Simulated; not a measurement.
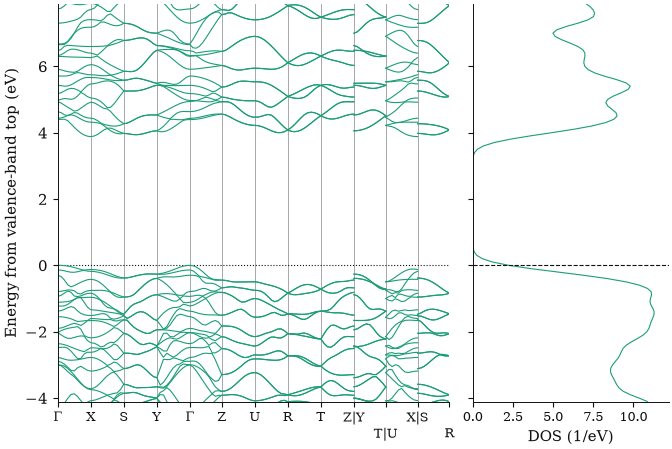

Band structure and density of states. Energies are counted from the top of the valence band. The DOS curve is built from the levels of the k mesh with Gaussians 0.55 eV wide, which also blur the band edges; ripples of that width can come from the mesh.

Question: Which of these calculations gave it?
A. ZrO₂, space group Pca2_1, 12 atoms in the cell (a = 5.26 Å, b = 5.07 Å, c = 5.08 Å, α = 90.00°, β = 90.00°, γ = 90.00°); PBE
B. KNbO₃, space group Amm2, 5 atoms in the primitive cell, relaxed with r2SCAN (a = 3.97 Å, b = 4.05 Å, c = 4.05 Å, α = 89.74°, β = 90.00°, γ = 90.00°); PBE
C. cubic perovskite-type KTaO₃, space group Pm-3m (No. 221), 5 atoms in the cell (cubic a = 3.988 Å); PBE
D. CSO, space group Cm, 3 atoms in the primitive cell (a = 4.46 Å, b = 4.46 Å, c = 4.24 Å, α = 97.34°, β = 97.34°, γ = 108.73°); LDA

Answer: A. The material is gapped. The gap along this path is 3.88 eV and indirect, from the valence-band top at Γ to the conduction-band bottom at X; the smallest direct gap is 4.00 eV, between U and X. At S the lowest conduction band lies only 0.10 eV higher. The top valence level at Γ is a single band, not degenerate (spin aside). The next level lies only 0.14 eV lower. The top valence band spans 0.8 eV and the lowest conduction band 0.7 eV. A primitive orthorhombic lattice: the path Γ–X–S–Y–Γ–Z–U–R–T–Z|Y–T|U–X|S–R runs through the special points of its Brillouin zone.

Computed with an electronic-structure code: PBE, built-in PAW, no spin polarisation, no spin-orbit coupling, 5×5×5 k mesh, 420 eV cutoff.

LDA, GGA and most meta-GGA functionals understate gaps. The cell is at 6 GPa in this functional. The usual form of ZrO2 is monoclinic. In reduced coordinates of the cell that was run, X is (0, 0.5, 0), S is (0, 0.5, 0.5), Y is (0, 0, 0.5), Z is (0.5, 0, 0), U is (0.5, 0.5, 0), R is (0.5, 0.5, 0.5) and T is (0.5, 0, 0.5).

Wall times, where recorded: LDA band structure (3 atoms), 15 s on one thread; PBE band structure (2 runs, 5 to 12 atoms), 3.6 to 26 s each on 2 to 4 threads. They ran on various Arm Neoverse and Intel Xeon processors. Launch command of the longest: `dft run input.yaml --threads 4 --pin off --max-ram 11264MiB --backend cpu --events-out ev --progress --plain --runs-dir out`. The times give a sense of scale, and aren't a controlled comparison. The hosts were shared, and the program was a development build.
